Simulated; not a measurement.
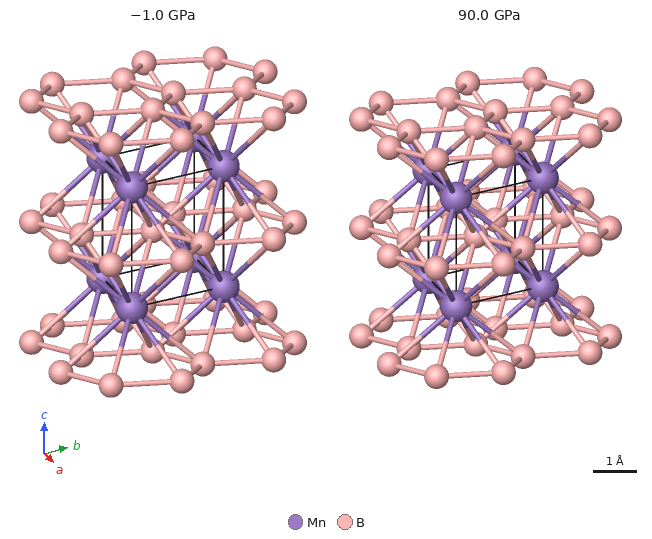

Crystalline MnB₂ (set up in P6/mmm), relaxed (cell and atoms) at several target pressures. The picture shows the first and the last member. The picture is a ball-and-stick view of the cell of the calculation, seen slightly off an axis.

Computed with an electronic-structure code: DFT PBE, scalar-relativistic, plane waves, PAW. Set-up: plane-wave cutoff 420 eV; k-point mesh 18 × 18 × 14 at −1.0 to 25.0, 18 × 18 × 16 at 50.0 and 90.0 GPa; occupations gaussian; smearing width 0.1 eV; collinear spin; cell and atoms relaxed; force threshold 0.008 eV/Å.

| pressure (GPa) | volume (Å³/atom) | a (Å) | c (Å) |
| --- | --- | --- | --- |
| −1.0 | 7.563 | 2.986 | 2.938 |
| 0.0 | 7.534 | 2.983 | 2.932 |
| 1.0 | 7.504 | 2.980 | 2.927 |
| 4.0 | 7.421 | 2.972 | 2.911 |
| 12.0 | 7.221 | 2.951 | 2.873 |
| 25.0 | ? | ? | ? |
| 50.0 | 6.530 | 2.875 | 2.737 |
| 90.0 | 6.047 | 2.816 | 2.642 |

### Fill in the missing row.

Murnaghan's form V = V₀(1 + B′P/B₀)^(−1/B′), with V₀ = 7.534 Å³ from the row at zero pressure, fits the other rows with B₀ = 262 GPa and B′ = 3.80 (largest miss 0.003 Å³). At 25.0 GPa it gives 7.534 × (1 + 3.80 × 25.0/262)^(−1/3.80) = 6.945 Å³ per atom. The calculation gives 6.946 Å³/atom (a = 2.921 Å, c = 2.820 Å). The estimate is 0.001 Å³/atom too low. From the first member to the last: Mn–Mn 2.938 → 2.642 Å, B–Mn 2.265 → 2.095 Å, B–B 1.724 → 1.626 Å.

The whole series:

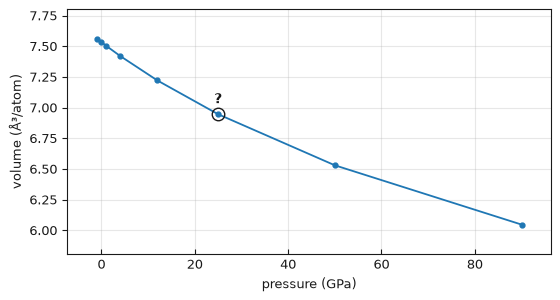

The cells carry a magnetic moment (1.7 to 1.3 μB per cell, summed over the sites, first to last member); only the order that this cell allows was tried.

Time and hardware: 8 of the runs behind this (inputs of 3 atoms) took 30 to 72 s of wall time each (median 33 s), on one thread (processor not recorded). Among them: PBE cell relaxation, 72 s. The program was a development build.
